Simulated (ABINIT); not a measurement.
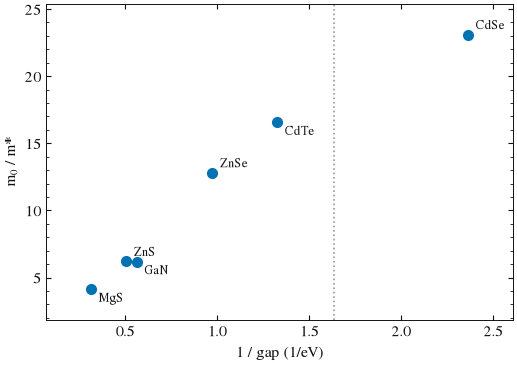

Inverse electron mass at the conduction-band bottom at Γ (harmonic mean of the principal masses, from density-functional perturbation theory in ABINIT) against the inverse direct gap on the same cell, functional and potentials, for zincblende compounds. No spin polarisation, no spin-orbit coupling; potentials: PseudoDojo NC SR LDA v0.4.1 standard, PseudoDojo NC SR PBEsol v0.4 stringent and PseudoDojo NC SR PBEsol v0.4.1 standard.

```csv
compound,functional,a (Å),gap at Γ (eV),m*/m0
CdSe,PBEsol,6.141,0.423,0.043
CdTe,PBEsol,6.410,0.753,0.060
ZnSe,LDA,5.668,1.027,0.078
GaN,LDA,4.507,1.769,0.162
ZnS,PBEsol,5.404,1.975,0.161
MgS,LDA,5.666,3.166,0.243
```

Q: InP (PBEsol, a = 5.861 Å) has a gap of 0.611 eV (dotted line). Estimate its electron mass.

A: The two-band k·p rule m0/m* = 1 + Ep/Eg turns each pair into an energy Ep: CdSe 9.3, CdTe 11.7, ZnSe 12.1, GaN 9.2, ZnS 10.3 and MgS 9.9 eV, with a median of 10.1 eV. Ep varies from compound to compound, so the gap fixes the mass only roughly. With the median, m*/m0 = 1/(1 + 10.1/0.611) = 0.057. The run gives 0.048 (Ep = 12.2 eV), so the estimate is 20 % high.

This Ep is only what the two-band rule gives at this level of theory; tabulated Kane energies are larger. An understated gap makes such a mass too light. Spin-orbit coupling is left out, which matters for Te, In and Se. The usual form of CdSe is wurtzite, though both occur. ZnSe: the cell was built from a pattern and not relaxed, so its bond lengths can be off. The usual form of GaN is wurtzite. The usual form of MgS is rocksalt.

Time and hardware: 14 timed runs behind this (inputs of 2 atoms) needed 16 s to 3.5 min of wall time each (median 48 s), on 1 to 4 threads or MPI ranks of various AMD EPYC, Arm Neoverse and Intel Xeon processors. Of these: LDA single point (3 runs), 16 to 46 s each on one thread; PBEsol single point (4 runs), 30 to 91 s each on 1 to 4 threads or MPI ranks. Launch command of the longest: `abinit run.abi > log 2>&1`. This isn't a like-for-like benchmark. The hosts were shared with other jobs.
